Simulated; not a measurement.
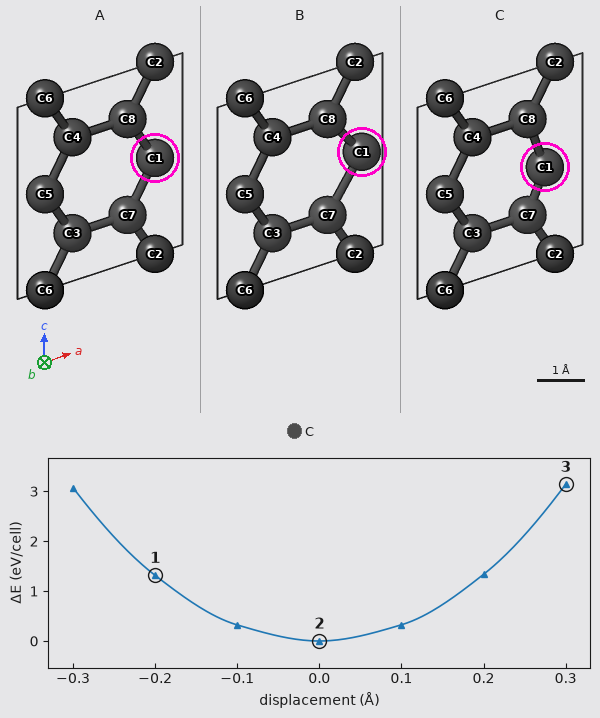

A scan of solid C (Fmmm): C1 (one in each cell of 8 atoms) is moved towards the nearest copy of atom 3 (C) at 2.444 Å, all else fixed. The frames are shuffled; the numbered points of the plot belong to them. Style: ball-and-stick. Shown: the cell of the calculation, along the b axis. The ringed atoms are those of the scanned coordinate.

These are results of DFT LDA, scalar-relativistic, plane waves, PAW, not measurements. Set-up: plane-wave cutoff 420 eV; k-point mesh 10 × 10 × 10; occupations gaussian; smearing width 0.03 eV; no spin polarisation. Energies (free energies at the smearing named) are counted from the relaxed crystal.

Q: Match the frames to the points.

A: Point 1 is frame B (the displacement −0.20 Å, 1.32 eV/cell); 2 is frame A (the displacement 0.00 Å, 0.00 eV/cell); 3 is frame C (the displacement 0.30 Å, 3.14 eV/cell). The lowest computed point lies at the displacement 0.00 Å (0.00 eV/cell). At the ends of the scan the energy is 3.07 eV/cell (−0.30 Å) and 3.14 eV/cell (0.30 Å). A fit over the points gives a curvature at zero of about 67 eV/Å². The well is nearly symmetric. At the highest point the shortest interatomic distance is 1.16 Å, against 1.41 Å in the reference. The distortion takes the space group from Fmmm to Cm.

Time and hardware: 7 of the runs behind this (LDA single point; inputs of 8 atoms) needed 13 to 41 s of wall time each (median 37 s), on one thread of Arm Neoverse V2. Launch command: `dft run input.yaml --threads 1 --pin off --max-ram 2560MiB --backend cpu --events-out ev --progress --plain --runs-dir out`. The hosts were shared, and the program was a development build.
